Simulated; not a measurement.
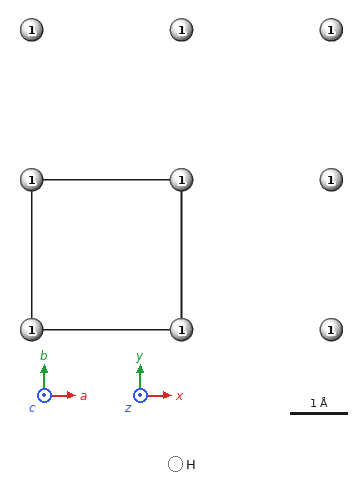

Energy scan for crystalline H (P4/mmm), in which the cell is strained along x alone, with the atoms kept at their fractional coordinates. x, y and z are the Cartesian axes of the input. The picture shows the reference cell. A ball-and-stick model of the cell of the calculation, repeated 1 × 1 × 1 with one cell outlined, repeated 2 × 2 × 2 with one cell outlined, seen along the c axis.

Method: DFT PBEsol, scalar-relativistic, plane waves, PAW. Settings: plane-wave cutoff 420 eV; k-point mesh 10 × 10 × 26; occupations gaussian; smearing width 0.05 eV; no spin polarisation. Energies (free energies at the smearing named) are counted from the cell as listed in its source, which wasn't relaxed.

Input
```yaml
crystal:
  lattice:
    - [2.6496387389, 0.0, 0.0]
    - [0.0, 2.6496387389, 0.0]
    - [0.0, 0.0, 0.98049292]
  atoms:
    - { symbol: H, position: [0.0, 0.0, 0.5] }
basis:
  ecutwfc: 420
kpoints:
  mp_grid: { grid: [10, 10, 26] }
hamiltonian:
  xc: pbesol
scf:
  occupations: { method: gaussian, width: 0.05 }
output:
  forces: true
  stress: true
  eigenvalues: true
```

Question: What energies does the calculation give (the strain: −0.1000, −0.0750, −0.0500, −0.0250, 0.0000, 0.0250, 0.0500, 0.0750, 0.0875, 0.1000)?

Answer:
```csv
strain,energy change (meV/atom)
−0.1000,12.1
−0.0750,8.3
−0.0500,4.9
−0.0250,2.1
0.0000,0.0
0.0250,−1.5
0.0500,−2.6
0.0750,−3.4
0.0875,−3.7
0.1000,−4.0
```

Of the computed points the lowest is at the strain 0.10, −4.0 meV/atom. The energy is still falling at the end of the range, so the minimum along this coordinate lies there or beyond. At the ends of the scan the energy is 12.1 meV/atom (−0.10) and −4.0 meV/atom (0.10). The unrelaxed reference is under a pressure of 1.9 GPa, which tilts the curve. The distortion takes the space group from P4/mmm to Pmmm. At the strain −0.10 the cell of the drawing goes a 2.650 → 2.385 Å.

As a plot:

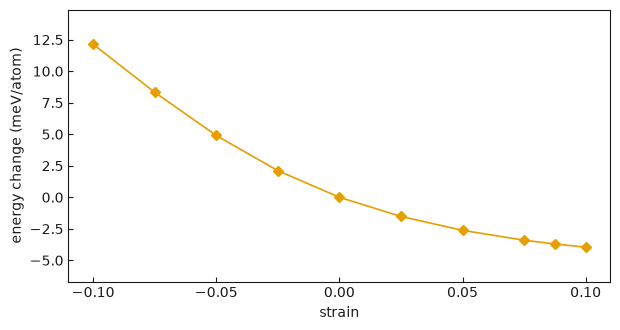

Cost: 10 of the runs behind this (PBEsol single point) needed 0.72 to 1.3 s of wall time each (median 1.2 s), on one thread (processor not recorded). The program was a development build.
